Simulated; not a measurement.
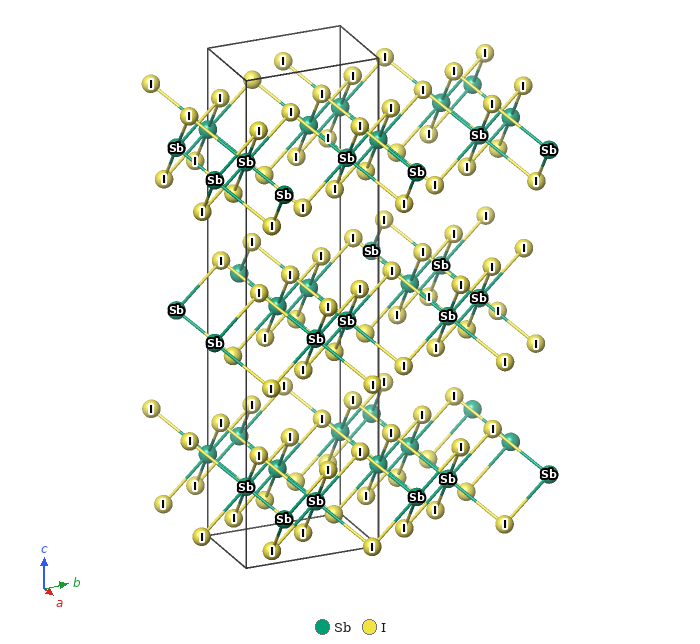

The compound is SbI3 (space group R-3, No. 148), taken as coordinates from a relaxation with the program, DFT PBE+D3(BJ), scalar-relativistic, plane waves, PAW.

Bonds are taken as I–Sb below 3.4 Å. The graph is simplified in the usual way: terminal and isolated atoms are pruned, two-connected atoms become edges. Two bridges between the same pair of nodes count as one edge.

> What kind of net remains, and which atoms are its nodes?

A uninodal 3-connected, two-periodic (layers) net: Sb is a 3-connected node. I becomes part of the edges.

> Does the net have a name?

It is the hcb net, known from graphene.

> How do the layers lie?

The layers lie parallel to (001).

> Give the first six terms of the coordination sequence (nodes one, two, three … edges away).

Sb: 3, 6, 9, 12, 15, 18.

The simplified net, drawn on the atoms' positions. Nodes are coloured by element. One layer is drawn. Short stubs are edges that leave the cut-out.

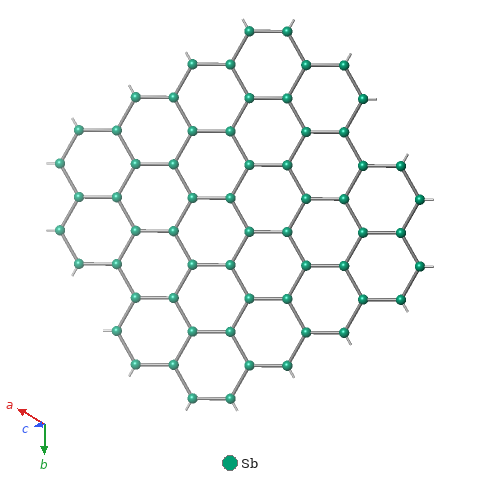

The PBE+D3(BJ) cell relaxation behind this (8 atoms in its input) needed 2 min on one thread of Arm Neoverse V2, with a peak memory of 1 GiB. Command: `dft run input.yaml --threads 1 --pin off --max-ram 2560MiB --backend cpu --events-out ev --progress --plain --runs-dir out`. The host was shared with other jobs. The program was a development build.
